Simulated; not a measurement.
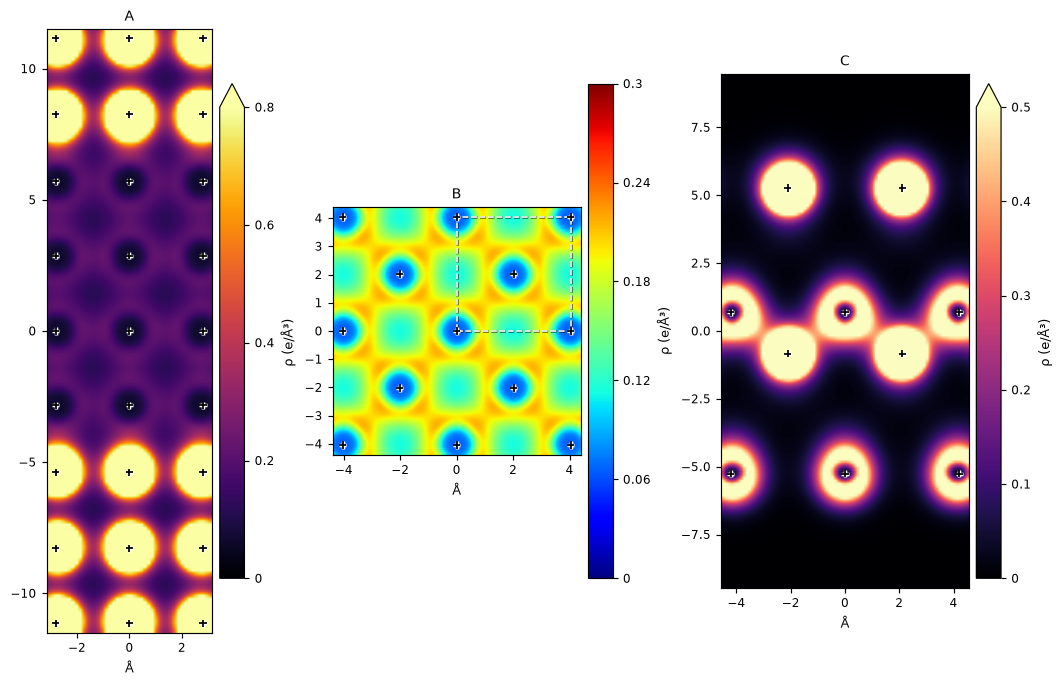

The valence pseudo-density of 3 systems, each on a plane through atoms (crosses mark nuclei in the plane).

The calculation used DFT PBE, scalar-relativistic, plane waves, PAW.

System 1: Al, the (100) plane of the conventional cell. Space group Fm-3m; computed without spin polarisation.

```
Al
1.0
     4.04062    0.00000    0.00000
     0.00000    4.04062    0.00000
     0.00000    0.00000    4.04062
Al
4
Direct
  0.00000 0.50000 0.50000
  0.50000 0.00000 0.50000
  0.50000 0.50000 0.00000
  0.00000 0.00000 0.00000
```

System 2: AlPt (interface cell), the (100) plane of the calculation cell. Computed pressure about 3 GPa in this cell.

```cif
data_structure
_symmetry_space_group_name_H-M 'P 1'
_symmetry_Int_Tables_number 1
_cell_length_a 2.8073
_cell_length_b 2.8073
_cell_length_c 22.2997
_cell_angle_alpha 90.000
_cell_angle_beta 59.702
_cell_angle_gamma 120.000
_cell_volume 123.71
loop_
_atom_site_label
_atom_site_type_symbol
_atom_site_fract_x
_atom_site_fract_y
_atom_site_fract_z
_atom_site_occupancy
Pt1 Pt 0.58235 0.29118 0.01462 1
Pt2 Pt 0.54339 0.27170 0.14712 1
Pt3 Pt 0.52474 0.26237 0.27603 1
Pt4 Pt 0.48578 0.24289 0.40853 1
Al1 Al 0.56894 0.28447 0.51772 1
Al2 Al 0.54957 0.27479 0.64634 1
Al3 Al 0.51856 0.25928 0.77682 1
Al4 Al 0.49920 0.24960 0.90544 1
```

System 3: InP (slab), the (100) plane of the calculation cell, a cut from vacuum to vacuum. 

```xyz
8
Lattice="4.2144 0.0000 0.0000 0.0000 4.2144 0.0000 0.0000 0.0000 25.4301" Properties=species:S:1:pos:R:3 pbc="T T T"
P     0.0000    2.1072    7.5044
In    2.1072    2.1072    8.9321
P     2.1072    0.0000   10.4902
In    0.0000    0.0000   11.9346
P     0.0000    2.1072   13.4571
In    2.1072    2.1072   14.9288
P     2.1072    0.0000   16.4388
In    0.0000    0.0000   18.0345
```

Question: Match each panel to its system.

Answer: Panel A is system 2, AlPt: the plane holds Pt and Al. Al–Pt (2.56 Å): ρ at the midpoint is about 0.45 e/Å³. Panel B is system 1, Al: the plane holds Al. Al–Al (2.86 Å): ρ is about 0.2 e/Å³ halfway. Panel C is system 3, InP: the plane holds P and In. In–P (2.60 Å): ρ is about 0.41 e/Å³ halfway.

Wall-clock times: PBE cell relaxation (2 runs), 2.4 s to 3 min each on 1 to 2 threads; PBE relaxation (8 atoms), 2.9 min on one thread. They ran on Arm Neoverse V1 or virtual AMD Turin (Zen 5). Launch command of the longest: `dft run input.yaml --threads 1 --pin off --max-ram 2560MiB --backend cpu --events-out ev --progress --plain --runs-dir out`. This isn't a like-for-like benchmark. The hosts were shared with other jobs. The program was a development build.
